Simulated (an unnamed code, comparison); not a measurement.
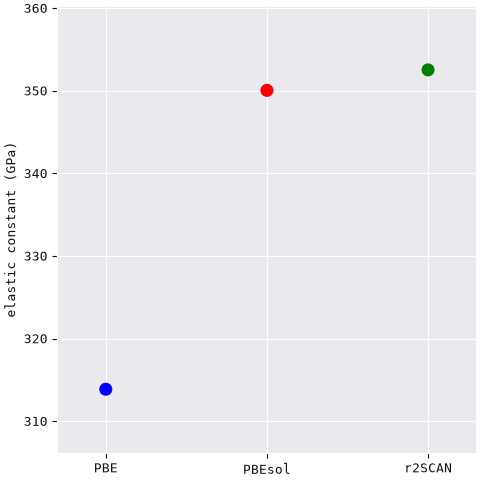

The plot gives the elastic constant C11 of SrTiO₃ (cubic perovskite), space group Pm-3m (No. 221) by several levels of theory; the measured value is left out.

Cell as given: a = 3.905 Å, b = 3.905 Å, c = 3.905 Å, α = 90.00°, β = 90.00°, γ = 90.00°; 5 atoms.

Calculation (unnamed code): density functional and related methods for the ideal system with static nuclei, beside a published experiment.

- measurement temperature: 295 K

The measurement: resonant ultrasound spectroscopy; single crystal.

Settings: PBE: 420 eV, k mesh 8×8×8, own relaxed cell; PBEsol: 420 eV, k mesh 8×8×8, own relaxed cell; r2SCAN: 500 eV, k mesh 8×8×8, own relaxed cell.

Where a cell is printed it is the start; the values come from the cell relaxed at the level named.

What does the experiment give, and which level comes nearest?

Answer. The measured value is 311.58 GPa. Nearest: PBE. From nearest to farthest: PBE 313.9 (+0.7 %); PBEsol 350.0 (+12 %); r2SCAN 352.5 (+13 %) (values in GPa). All levels lie above the measurement.

Note: about the measurement: sample density about 2% below theoretical; about the measurement and the calculation: same elastic constant of the cubic phase; adiabatic at 295 K against static, sample about 2% below full density; runs made as convergence tests (coarser mesh, lower cutoff, thinner slab) are left out here.

Notes kept with the whole set of runs made for this paper; some concern runs or levels that aren't shown here:
- Warning in the output of PBE, cutoff lowered to 240 eV elastic on 8×8×8: Warning: basis.ecutwfc = 240 eV is below the records' recommended 420 eV, and the density's cutoff is lower with it unless basis.ecutrho_ratio is high enough to keep the records' density cutoff: compare with a run at a higher cutoff
- Some levels began from another cell of the same structure; their results are brought to the same axes.
- The PBE, cutoff lowered to 240 eV energy-volume fit is poor and is not used.
- The levels marked 'coarse k mesh' or 'cutoff lowered' are unconverged on purpose, to show what the saving costs.
- The runs used are flagged as follows: the cutoff lies below the one recommended for the datasets (PBE, cutoff lowered to 240 eV elastic on 8×8×8).

Cost: 13 of the runs behind this (unnamed code; inputs of 5 atoms) took 3 to 61 s of wall time each (median 15 s), on 1 to 2 threads of various AMD EPYC and Intel Xeon processors. Of these: PBEsol cell relaxation, 3 s on 2 threads; r2SCAN cell relaxation, 6.7 s on 2 threads; PBEsol elastic-constant run, 14 s on 2 threads; PBE elastic-constant run (3 runs), 7.2 to 45 s each on 1 to 2 threads; r2SCAN elastic-constant run, 21 s on 2 threads; PBE+D3(BJ) cell relaxation, 61 s on one thread. Launch command of the longest: `dft run input.yaml --threads 1 --pin off --max-ram 2560MiB --backend cpu --events-out ev --progress --plain --runs-dir out`. This isn't a like-for-like benchmark. The hosts were shared with other jobs. The unnamed code was a development build.
